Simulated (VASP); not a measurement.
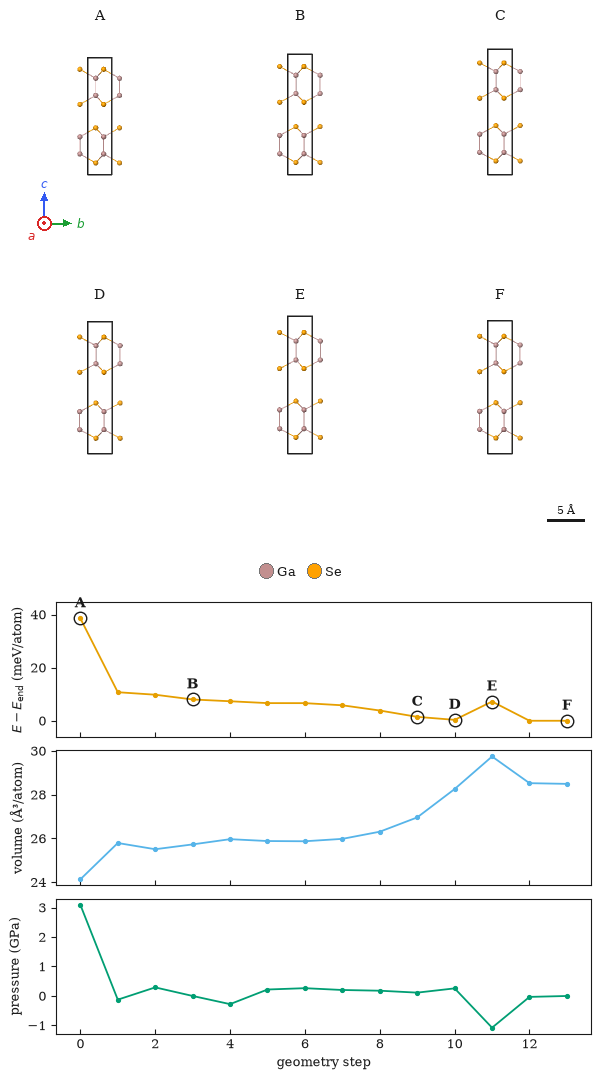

Frames of a relaxation of a crystal of GaSe (set up in P6_3/mmc), marked on the history of the run. The picture is a ball-and-stick view of the cell of the calculation, seen along the a axis.

The run lets cell and atoms move.

Computed with Kohn-Sham DFT of a periodic cell, PBE, VASP PAW PBE potentials, recommended in VASP 6.6.1.

Input file:
```
ALGO = Normal
EDIFF = 1E-6
EDIFFG = -0.01
ENCUT = 600
GGA = PE
IBRION = 2
ISIF = 3
ISMEAR = 0
KPAR = 2
LASPH = T
LCHARG = F
LREAL = F
LWAVE = F
NELM = 80
NSW = 90
PREC = Accurate
SIGMA = 0.03
```

Command:
```bash
cat potpaw_PBE.64/Ga_d/POTCAR potpaw_PBE.64/Se/POTCAR > POTCAR
mpirun -np 2 vasp_std > vasp.out
```

### What happens along the run?

The largest moves relative to the cell, 0.30 Å, are those of Se atoms. Largest moves by element: Se 0.30 Å, Ga 0.08 Å. The volume changes by +18.1 %, with a = b 3.742 → 3.817 Å (+2.0 %), c 15.919 → 18.067 Å (+13.5 %). Near-neighbour distances that change, for instance: Ga–Ga 2.324 → 2.469 Å, Ga–Se 2.484 → 2.497 Å. The space group stays P6_3/mmc (No. 194). Over 13 geometry steps the energy falls by 38.6 meV per atom. Largest force component: 1.2 eV/Å at the start, 0.0039 eV/Å at the end. Pressure: 3.09 GPa at the start and 0.00 GPa at the end. The volume changes by over a tenth within one run on a fixed set of plane waves, so the end point should be relaxed again from the new cell. From step 0 to 3: Ga atoms move most (0.05 Å), volume +6.6 %, energy −30.5 meV per atom. From step 3 to 9: Se atoms move most (0.13 Å), volume +4.8 %, energy −6.6 meV per atom. From step 9 to 10: Se atoms move most (0.13 Å), volume +4.8 %, energy −1.1 meV per atom. From step 10 to 11: Se atoms move most (0.04 Å), volume +5.3 %, energy +6.9 meV per atom. From step 11 to 13: Se atoms move most (0.03 Å), volume −4.2 %, energy −7.2 meV per atom.

```csv
step,"E − E(0), meV/atom","largest force component, eV/Å","pressure, GPa","volume, Å³/atom"
0,0.00,1.2280,3.09,24.130
1,-27.81,0.2384,-0.13,25.791
2,-28.75,0.2077,0.29,25.506
3,-30.54,0.1818,0.00,25.727
4,-31.21,0.1545,-0.28,25.966
5,-31.91,0.0989,0.22,25.881
6,-31.92,0.1100,0.26,25.871
7,-32.73,0.1022,0.20,25.980
8,-34.70,0.0765,0.18,26.308
9,-37.09,0.0218,0.11,26.960
10,-38.22,0.1118,0.26,28.258
11,-31.31,0.4054,-1.08,29.745
12,-38.55,0.0122,-0.03,28.525
13,-38.55,0.0039,0.00,28.493
```

Limits of the set-up: without a dispersion correction the spacing of layers or molecules that only dispersion holds together is unreliable.

Timing: the PBE cell relaxation behind this (8 atoms in its input) took 33 min (wall time) on 2 MPI ranks of Intel Xeon Platinum 8488C (Sapphire Rapids). The host was shared, so the time is rough.
